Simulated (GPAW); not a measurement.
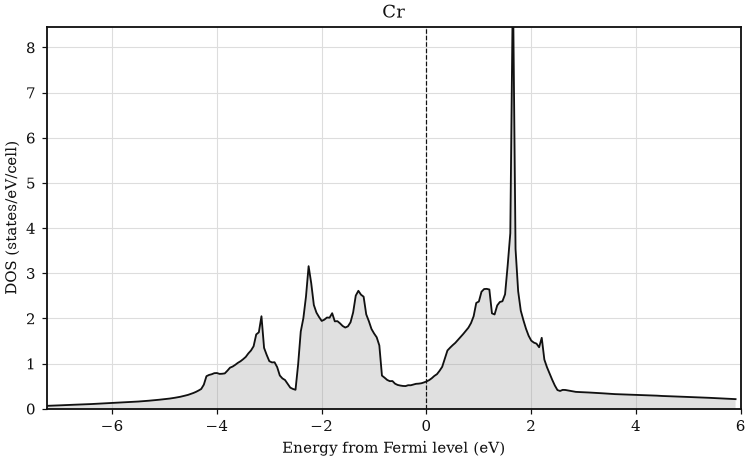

Density of states. Energies are counted from the Fermi level.

System: bcc Cr, space group Im-3m (No. 229), 1 atom in the primitive cell, volume scaled by a factor 0.96.

```xyz
1
Lattice="-1.4644 1.4644 1.4644 1.4644 -1.4644 1.4644 1.4644 1.4644 -1.4644" Properties=species:S:1:pos:R:3 pbc="T T T"
Cr    0.0000    0.0000    0.0000
```

Level of theory: r4SCAN, GPAW PAW data sets (gpaw-data 1.2.1), newer versions, no spin polarisation, no spin-orbit coupling, 13×13×13 k mesh in the self-consistent step, 600 eV cutoff, Fermi-Dirac smearing of 0.05 eV; code GPAW 26.7.0.

Metal or insulator, and how many states lie at the Fermi level?

It is a metal. The density of states at the Fermi level is about 0.62 per eV and cell (mean within 0.25 eV).

The density of states was taken on a 19×19×19 mesh. The PAW data sets were made with another functional. The run has no spin polarisation, though such a crystal can be magnetic. The cell is at −24 GPa in this functional.

The GPAW run behind this needed 3.3 min on one thread of Arm Neoverse V1. The host was shared with other jobs.
